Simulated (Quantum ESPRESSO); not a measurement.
**AlAs: band-structure run**

AlAs (F-43m, 2 atoms in the cell), computed with Kohn-Sham DFT of a periodic cell, r2SCAN, SG15 PBE 1.2, no spin polarisation (Quantum ESPRESSO 7.5).

The structure derives from an entry of the Crystallography Open Database.

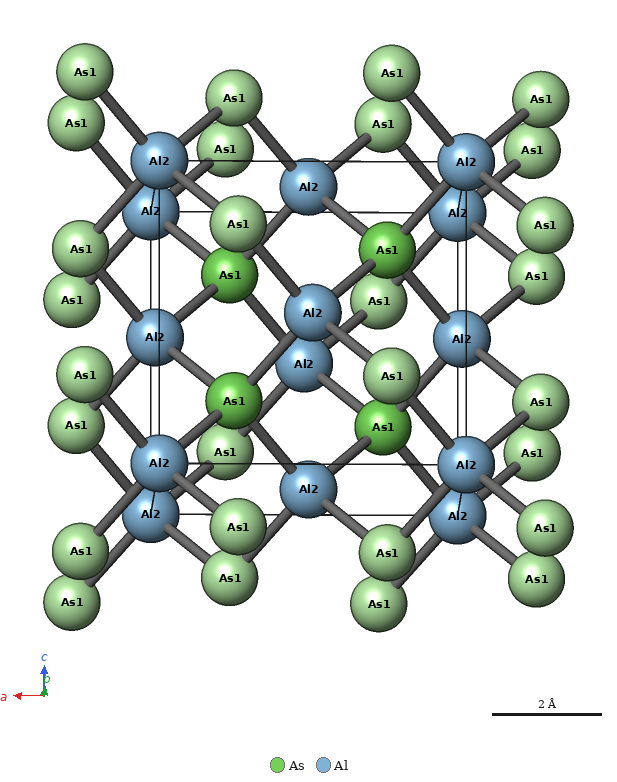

Fig. 1: The input geometry (ball-and-stick view of the cell 4 times as large as that of the calculation, set on its symmetry axes, seen at an oblique angle; neighbours outside the cell are drawn fainter; atoms are numbered from 1 in the order of the input). An atom can appear more than once, as a periodic image. Near neighbours in the periodic cell (some may lie outside the picture): As has 4 Al at 2.45 Å; Al has 4 As at 2.45 Å.

### Key numbers

| quantity | value |
| --- | --- |
| outcome | converged |
| space group (tolerance 0.01 Å) | F-43m (216) |
| electrons treated | 16 |
| free energy | −2058.0046 eV |
| Fermi energy | 6.701 eV |
| gap on the k-point mesh | 1.69 eV |
| gap on the band path | 1.69 eV |
| pressure | 2.00 GPa |
| largest force (length of the vector) | under 0.001 eV/Å |
| hardware | 2 threads of Intel Xeon (Granite Rapids), 16 GiB of memory available, shared host |
| wall time | 1.9 min (CPU time 3.7 min) |
| peak memory | 0.26 GiB |

### Remarks

Further notes kept with the run: potentials made for another functional. Notes on the run: SCF correction compared to forces is large. Points of doubt noted for this run: potentials made for another functional.

### The input
```
&CONTROL
  calculation = 'scf'
  prefix = 'pwscf'
  outdir = './tmp'
  pseudo_dir = './pseudo'
  tprnfor = .true.
  tstress = .true.
  disk_io = 'low'
/
&SYSTEM
  ibrav = 0
  nat = 2
  ntyp = 2
  ecutwfc = 75
  nbnd = 14
  input_dft = 'r2scan'
  occupations = 'smearing'
  smearing = 'fd'
  degauss = 0.00367493
  nosym = .true.
/
&ELECTRONS
  conv_thr = 1d-08
  electron_maxstep = 120
  mixing_beta = 0.5
/
ATOMIC_SPECIES
As    74.9216 As_ONCV_PBE-1.2.upf
Al    26.9815 Al_ONCV_PBE-1.2.upf
CELL_PARAMETERS angstrom
   0.0000000000    2.8304000000    2.8304000000
   2.8304000000    0.0000000000    2.8304000000
   2.8304000000    2.8304000000    0.0000000000
ATOMIC_POSITIONS crystal
As     0.7500000000    0.7500000000    0.7500000000
Al     0.0000000000    0.0000000000    0.0000000000
K_POINTS automatic
6 6 6 0 0 0
```

### File bands.in
```
&CONTROL
  calculation = 'bands'
  prefix = 'pwscf'
  outdir = './tmp'
  pseudo_dir = './pseudo'
  disk_io = 'low'
  verbosity = 'high'
/
&SYSTEM
  ibrav = 0
  nat = 2
  ntyp = 2
  ecutwfc = 75
  nbnd = 14
  input_dft = 'r2scan'
  occupations = 'smearing'
  smearing = 'fd'
  degauss = 0.00367493
  nosym = .true.
/
&ELECTRONS
  conv_thr = 1d-08
  electron_maxstep = 120
  mixing_beta = 0.5
  diago_full_acc = .true.
  startingwfc = 'random'
/
ATOMIC_SPECIES
As    74.9216 As_ONCV_PBE-1.2.upf
Al    26.9815 Al_ONCV_PBE-1.2.upf
CELL_PARAMETERS angstrom
   0.0000000000    2.8304000000    2.8304000000
   2.8304000000    0.0000000000    2.8304000000
   2.8304000000    2.8304000000    0.0000000000
ATOMIC_POSITIONS crystal
As     0.7500000000    0.7500000000    0.7500000000
Al     0.0000000000    0.0000000000    0.0000000000
K_POINTS crystal
60
 0.0000000000  0.0000000000  0.0000000000 1
 0.0625000000  0.0000000000  0.0625000000 1
 0.1250000000  0.0000000000  0.1250000000 1
 0.1875000000  0.0000000000  0.1875000000 1
 0.2500000000  0.0000000000  0.2500000000 1
 0.3125000000  0.0000000000  0.3125000000 1
 0.3750000000  0.0000000000  0.3750000000 1
 0.4375000000  0.0000000000  0.4375000000 1
 0.5000000000  0.0000000000  0.5000000000 1
 0.5000000000  0.0625000000  0.5625000000 1
 0.5000000000  0.1250000000  0.6250000000 1
 0.5000000000  0.1875000000  0.6875000000 1
 0.5000000000  0.2500000000  0.7500000000 1
 0.4375000000  0.3125000000  0.7500000000 1
 0.3750000000  0.3750000000  0.7500000000 1
 0.3375000000  0.3375000000  0.6750000000 1
 0.3000000000  0.3000000000  0.6000000000 1
 0.2625000000  0.2625000000  0.5250000000 1
 0.2250000000  0.2250000000  0.4500000000 1
 0.1875000000  0.1875000000  0.3750000000 1
 0.1500000000  0.1500000000  0.3000000000 1
 0.1125000000  0.1125000000  0.2250000000 1
 0.0750000000  0.0750000000  0.1500000000 1
 0.0375000000  0.0375000000  0.0750000000 1
 0.0000000000  0.0000000000  0.0000000000 1
 0.0625000000  0.0625000000  0.0625000000 1
 0.1250000000  0.1250000000  0.1250000000 1
 0.1875000000  0.1875000000  0.1875000000 1
 0.2500000000  0.2500000000  0.2500000000 1
 0.3125000000  0.3125000000  0.3125000000 1
 0.3750000000  0.3750000000  0.3750000000 1
 0.4375000000  0.4375000000  0.4375000000 1
 0.5000000000  0.5000000000  0.5000000000 1
 0.5250000000  0.4500000000  0.5250000000 1
 0.5500000000  0.4000000000  0.5500000000 1
 0.5750000000  0.3500000000  0.5750000000 1
 0.6000000000  0.3000000000  0.6000000000 1
 0.6250000000  0.2500000000  0.6250000000 1
 0.5833333333  0.2500000000  0.6666666667 1
 0.5416666667  0.2500000000  0.7083333333 1
 0.5000000000  0.2500000000  0.7500000000 1
 0.5000000000  0.2857142857  0.7142857143 1
 0.5000000000  0.3214285714  0.6785714286 1
 0.5000000000  0.3571428571  0.6428571429 1
 0.5000000000  0.3928571429  0.6071428571 1
 0.5000000000  0.4285714286  0.5714285714 1
 0.5000000000  0.4642857143  0.5357142857 1
 0.5000000000  0.5000000000  0.5000000000 1
 0.4821428571  0.4821428571  0.5357142857 1
 0.4642857143  0.4642857143  0.5714285714 1
 0.4464285714  0.4464285714  0.6071428571 1
 0.4285714286  0.4285714286  0.6428571429 1
 0.4107142857  0.4107142857  0.6785714286 1
 0.3928571429  0.3928571429  0.7142857143 1
 0.3750000000  0.3750000000  0.7500000000 1
 0.6250000000  0.2500000000  0.6250000000 1
 0.5937500000  0.1875000000  0.5937500000 1
 0.5625000000  0.1250000000  0.5625000000 1
 0.5312500000  0.0625000000  0.5312500000 1
 0.5000000000  0.0000000000  0.5000000000 1
```

Run as:
```bash
OMP_NUM_THREADS=1 mpirun -n 2 pw.x -nk 2 -in pw.in > pw.out
OMP_NUM_THREADS=1 mpirun -n 2 pw.x -nk 2 -in bands.in > bands.out
```

### Log
```
This program is part of the open-source Quantum ESPRESSO suite
     for quantum simulation of materials; please cite
         "P. Giannozzi et al., J. Phys.:Condens. Matter 21 395502 (2009);
         "P. Giannozzi et al., J. Phys.:Condens. Matter 29 465901 (2017);
         "P. Giannozzi et al., J. Chem. Phys. 152 154105 (2020);
          URL
     in publications or presentations arising from this work. More details at

     IMPORTANT: XC functional enforced from input :
     Exchange-correlation= R2SCAN
                           (   0   0   0   0   0 497 498)
     Any further DFT definition will be discarded
     Please, verify this is what you really want

     K-points division:     npool     =       2
     Subspace diagonalization in iterative solution of the eigenvalue problem:
     a serial algorithm will be used

     G-vector sticks info
     --------------------
     sticks:   dense  smooth     PW     G-vecs:    dense   smooth      PW
     Sum        1177    1177    361                26813    26813    4477

     Using Slab Decomposition

     bravais-lattice index     =            0
     lattice parameter (alat)  =       7.5642  a.u.
     unit-cell volume          =     306.0343 (a.u.)^3
     number of atoms/cell      =            2
     number of atomic types    =            2
     number of electrons       =        16.00
     number of Kohn-Sham states=           14
     kinetic-energy cutoff     =      75.0000  Ry
     charge density cutoff     =     300.0000  Ry
     scf convergence threshold =      1.0E-08
     mixing beta               =       0.5000
     number of iterations used =            8  plain     mixing
     Exchange-correlation= R2SCAN
                           (   0   0   0   0   0 497 498)

     celldm(1)=   7.564177  celldm(2)=   0.000000  celldm(3)=   0.000000
     celldm(4)=   0.000000  celldm(5)=   0.000000  celldm(6)=   0.000000

     crystal axes: (cart. coord. in units of alat)
               a(1) = (   0.000000   0.707107   0.707107 )
               a(2) = (   0.707107   0.000000   0.707107 )
               a(3) = (   0.707107   0.707107   0.000000 )

     reciprocal axes: (cart. coord. in units 2 pi/alat)
               b(1) = ( -0.707107  0.707107  0.707107 )
               b(2) = (  0.707107 -0.707107  0.707107 )
               b(3) = (  0.707107  0.707107 -0.707107 )

     PseudoPot. # 1 for As read from file:
     As_ONCV_PBE-1.2.upf
     Pseudo is Norm-conserving, Zval =  5.0
     Generated using ONCVPSP code by D. R. Hamann
     Using radial grid of  602 points,  6 beta functions with:
                l(1) =   0
                l(2) =   0
                l(3) =   1
                l(4) =   1
                l(5) =   2
                l(6) =   2

     PseudoPot. # 2 for Al read from file:
     Al_ONCV_PBE-1.2.upf
     Pseudo is Norm-conserving, Zval = 11.0
     Generated using ONCVPSP code by D. R. Hamann
     Using radial grid of  602 points,  4 beta functions with:
                l(1) =   0
                l(2) =   0
                l(3) =   1
                l(4) =   1

     atomic species   valence    mass     pseudopotential
     As                5.00    74.92160     As( 1.00)
     Al               11.00    26.98150     Al( 1.00)

     No symmetry found

   Cartesian axes

     site n.     atom                  positions (alat units)
         1        As     tau(   1) = (   1.0606602   1.0606602   1.0606602  )
         2        Al     tau(   2) = (   0.0000000   0.0000000   0.0000000  )

     number of k points=   112  Fermi-Dirac smearing, width (Ry)=  0.0037

     Number of k-points >= 100: set verbosity='high' to print them.

     Dense  grid:    26813 G-vectors     FFT dimensions: (  45,  45,  45)

     WARNING: libxc functional with ID  497 depends
      on external parameters: check the user_guide of
      QE if you need to modify them or to check their
      default values.

     WARNING: libxc functional with ID  498 depends
      on external parameters: check the user_guide of
      QE if you need to modify them or to check their
      default values.

     Initial potential from superposition of free atoms

     starting charge      15.8865, renormalised to      16.0000
     Starting wfcs are random

     Self-consistent Calculation

     iteration #  1     ecut=    75.00 Ry     beta= 0.50
     Davidson diagonalization with overlap
     ethr =  1.00E-02,  avg # of iterations =  8.0

     total energy              =    -151.20934413 Ry
     estimated scf accuracy    <      34.35378340 Ry

     iteration #  2     ecut=    75.00 Ry     beta= 0.50
     Davidson diagonalization with overlap
     ethr =  1.00E-02,  avg # of iterations =  1.0

     total energy              =    -151.25577465 Ry
     estimated scf accuracy    <       7.55500838 Ry

     iteration #  3     ecut=    75.00 Ry     beta= 0.50
     Davidson diagonalization with overlap
     ethr =  1.00E-02,  avg # of iterations =  1.0

     total energy              =    -151.26037563 Ry
     estimated scf accuracy    <       0.02782978 Ry

     iteration #  4     ecut=    75.00 Ry     beta= 0.50
     Davidson diagonalization with overlap
     ethr =  1.74E-04,  avg # of iterations =  1.9

     total energy              =    -151.26052975 Ry
     estimated scf accuracy    <       0.00107036 Ry

     iteration #  5     ecut=    75.00 Ry     beta= 0.50
     Davidson diagonalization with overlap
     ethr =  6.69E-06,  avg # of iterations =  4.7

     total energy              =    -151.26054406 Ry
     estimated scf accuracy    <       0.00001176 Ry

     iteration #  6     ecut=    75.00 Ry     beta= 0.50
     Davidson diagonalization with overlap
     ethr =  7.35E-08,  avg # of iterations =  2.1

     total energy              =    -151.26054635 Ry
     estimated scf accuracy    <       0.00000082 Ry

     iteration #  7     ecut=    75.00 Ry     beta= 0.50
     Davidson diagonalization with overlap
     ethr =  5.14E-09,  avg # of iterations =  1.0

     total energy              =    -151.26054644 Ry
     estimated scf accuracy    <       0.00000006 Ry

     iteration #  8     ecut=    75.00 Ry     beta= 0.50
     Davidson diagonalization with overlap
     ethr =  4.03E-10,  avg # of iterations =  2.0

     End of self-consistent calculation

     Number of k-points >= 100: set verbosity='high' to print the bands.

     the Fermi energy is     6.7008 ev

!    total energy              =    -151.26054644 Ry
     estimated scf accuracy    <          4.9E-09 Ry
     smearing contrib. (-TS)   =      -0.00000000 Ry
     internal energy E=F+TS    =    -151.26054644 Ry

     The total energy is F=E-TS. E is the sum of the following terms:
     one-electron contribution =    -108.10586404 Ry
     hartree contribution      =      46.61801571 Ry
     xc contribution           =     -18.95123347 Ry
     ewald contribution        =     -70.82146464 Ry

     convergence has been achieved in   8 iterations

     Forces acting on atoms (cartesian axes, Ry/au):

     atom    1 type  1   force =     0.00000017   -0.00000022    0.00000026
     atom    2 type  2   force =    -0.00000017    0.00000022   -0.00000026

     Total force =     0.000001     Total SCF correction =     0.000003
     SCF correction compared to forces is large: reduce conv_thr to get better values

     Computing stress (Cartesian axis) and pressure

          total   stress  (Ry/bohr**3)                   (kbar)     P=       20.05
   0.00013627   0.00000000  -0.00000000           20.05        0.00       -0.00
   0.00000000   0.00013627  -0.00000000            0.00       20.05       -0.00
  -0.00000000  -0.00000000   0.00013628           -0.00       -0.00       20.05

=------------------------------------------------------------------------------=
   JOB DONE.
=------------------------------------------------------------------------------=
```

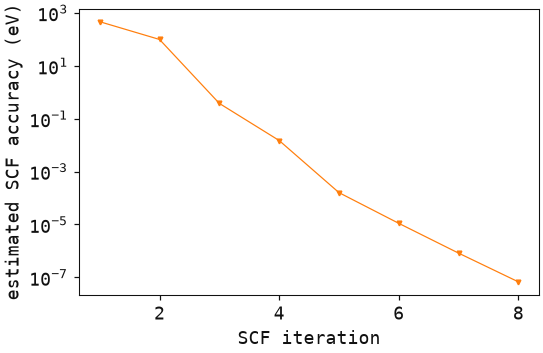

Fig. 2: Convergence of the self-consistent field: estimated SCF accuracy against the iteration. The field takes 8 iterations in all.
